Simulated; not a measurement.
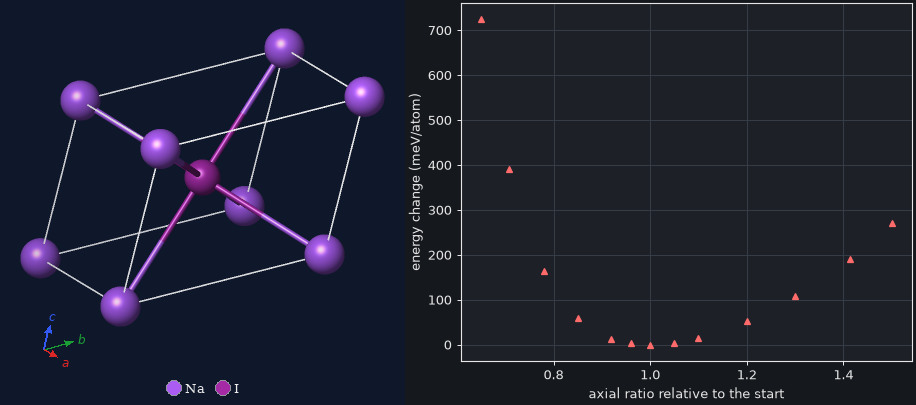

The picture above shows the energy change against relative axial ratio for NaI, space group Fm-3m (No. 225). The cell is drawn beside the plot.

Starting cell:
```yaml
crystal:
  lattice:
    - [0.00000, 3.23640, 3.23640]
    - [3.23640, 0.00000, 3.23640]
    - [3.23640, 3.23640, 0.00000]
  atoms:
    - { symbol: Na, position: [0.00000, 0.00000, 0.00000] }
    - { symbol: I, position: [0.50000, 0.50000, 0.50000] }
```

Calculation: deformation of a crystal at fixed volume, lengths along the axis scaled against those across it, fractional coordinates fixed, by plane-wave density functional theory with PAW datasets, free energies less that of the undisturbed cell, pressure positive in compression; scalar-relativistic. Level: PBE, no spin polarisation.

- wave cutoff: 420 eV
- k mesh: 8×8×8
- occupations: Gaussian
- smearing width: 0.05 eV
- k shift: (0, 0, 0) (mesh steps)
- start: as given
- path: tetragonal
- axis direction: (0, 0, 1) (Cartesian unit vector)

From this curve and the settings, what does the calculation give for the pressure and gap on the k mesh at the same points?

The pressure goes from 11.4 GPa at relative axial ratio 0.650 to 6.3 GPa at 1.500, not monotonically, with a low of 0.4 GPa at 1.000. The gap on the k mesh stays open and runs from 3.752 eV at relative axial ratio 0.650 to 3.724 eV at 1.500, with its largest value, 3.766 eV, at 1.300, with its least value, 3.619 eV, at 1.050.

| axial ratio relative to the start | pressure (GPa) | gap on the k mesh (eV) |
| --- | --- | --- |
| 0.650 | 11.4 | 3.752 |
| 0.707 | 7.0 | 3.715 |
| 0.780 | 3.5 | 3.652 |
| 0.850 | 1.6 | 3.623 |
| 0.920 | 0.7 | 3.621 |
| 0.960 | 0.5 | 3.630 |
| 1.000 | 0.4 | 3.644 |
| 1.050 | 0.5 | 3.619 |
| 1.100 | 0.8 | 3.625 |
| 1.200 | 1.7 | 3.720 |
| 1.300 | 3.0 | 3.766 |
| 1.414 | 4.7 | 3.753 |
| 1.500 | 6.3 | 3.724 |

Caveats: reference crystal is not relaxed.

Cost: 13 of the runs behind this (PBE single point; inputs of 2 atoms) took 3.1 to 10 s of wall time each (median 4.2 s), on one thread of Arm Neoverse N1 or Arm Neoverse V2. Launch command of the longest: `dft run input.yaml --threads 1 --pin off --max-ram 1228MiB --backend cpu --events-out ev --progress --plain --runs-dir out`. The hosts were shared, and the program was a development build.
